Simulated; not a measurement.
Input

```
crystal:
  lattice:
    - [-2.0083571559, 2.0083571559, 6.8411714366]
    - [2.0083571559, -2.0083571559, 6.8411714366]
    - [2.0083571559, 2.0083571559, -6.8411714366]
  atoms:
    - { symbol: Bi, position: [0.3345210853, 0.3345210853, 0.0] }
    - { symbol: Pb, position: [0.6601925369, 0.6601925369, 0.0] }
    - { symbol: I, position: [0.9920292891, 0.9920292891, 0.0] }
    - { symbol: O, position: [0.7566280444, 0.2566280444, 0.5] }
    - { symbol: O, position: [0.2566280444, 0.7566280444, 0.5] }
kpoints:
  mp_grid: { grid: [6, 6, 6] }
hamiltonian:
  xc: lc_wpbe
scf:
  occupations: { method: fixed }
  n_extra_bands: 5
output:
  forces: true
  stress: true
  eigenvalues: true
  write_density: true
  write_potential: true
  elf: true
  volumetric_format: npy
```

Launched as:

```sh
dft run input.yaml --threads 4 --pin off --max-ram 5529MiB --backend cpu --events-out ev --progress --plain --runs-dir out
```

Below, planes, directions and counts refer to the conventional cell (a = 4.02 Å, b = 4.02 Å, c = 13.68 Å, α = 90.00°, β = 90.00°, γ = 90.00°).

Space group I4mm; a structure from a database of computed crystals, not necessarily the ambient phase; started from the database structure prototype, which need not be the ambient phase; not relaxed (largest force 0.5 eV/Å).

Method: DFT, LC-wPBE, plane waves, PAW.

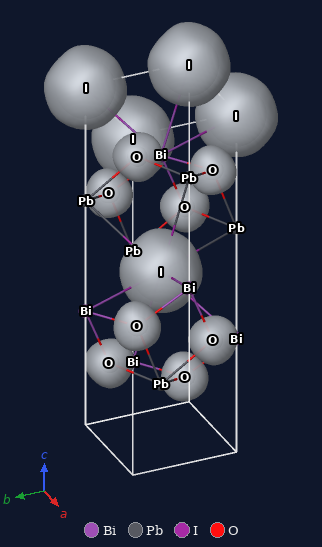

BiPbIO$_{2}$. Isosurface of the electron localisation function at 0.7 (grey), seen at an oblique angle. Only the valence region is drawn (cores and ρ < 0.01 e/Å³ removed). Sticks mark near contacts.

Core electrons are frozen (PAW), and the valence fields are smoothed inside the atomic spheres.

Q: What do the ELF domains correspond to?

A: At this value the surface marks out two regions wrapped around I (the valence shell of each) and four regions wrapped around O (the valence shell of each), counted in one cell of 10 atoms. Regions shared between cells count once. Profiles from the grid: Bi–O (2.27 Å): the ELF peaks at about 0.80 in the valence shell of O, 0.6 Å from its nucleus, and drops to about 0.20 between the two atoms (no shared electron pair shows on this line). Pb–O (2.40 Å): the ELF is about 0.15 at the midpoint: no shared electron pair shows on this line.

Cost: the LC-wPBE single point behind this (5 atoms in its input) took 2.5 min on 4 threads of Intel Xeon 6975P-C (Granite Rapids), with a peak memory of 4.6 GiB. The host was shared, so the time is rough. The program was a development build.
